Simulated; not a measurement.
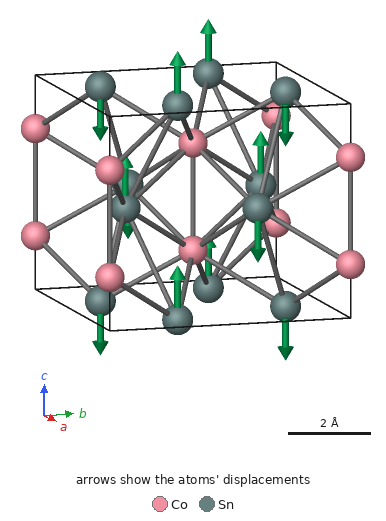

The lowest optical mode of crystalline CoSn2, space group I4/mcm (No. 140), at the zone centre. The green arrows give the relative displacements of the atoms. A ball-and-stick model of the conventional cell (2 times the calculation's cell), seen slightly off an axis. Lengths and directions refer to the drawn axes.

These are results of DFT LDA, scalar-relativistic, plane waves, PAW, not measurements. Settings: plane-wave cutoff 420 eV; k-point mesh 8 × 8 × 8; occupations fermi dirac; smearing width 0.15 eV; no spin polarisation.

The frequencies depend somewhat on the k-mesh and the smearing.

### Is this crystal at a minimum with respect to the drawn distortion?

Yes: this softest mode has a real frequency, and so have all others here. That speaks for this wave vector alone: the rest of the zone isn't judged here. This is the B₁u mode at 105 cm⁻¹, the lowest optical level, silent by symmetry (neither infrared- nor Raman-active). The Co atoms stay at rest; all motion is along c; atoms of one kind move against one another, with no net shift of their sublattice.

Limits of the set-up: an element that often carries a moment was run without spin polarisation.

The LDA phonon run behind this took 3.3 min on 4 threads of virtual AMD Turin (Zen 5), with a peak memory of 4.8 GiB. Command: `dft run input.yaml --threads 4 --pin off --max-ram 12288MiB --backend cpu --events-out ev --progress --plain --runs-dir out`. The host was shared with other jobs. The program was a development build.
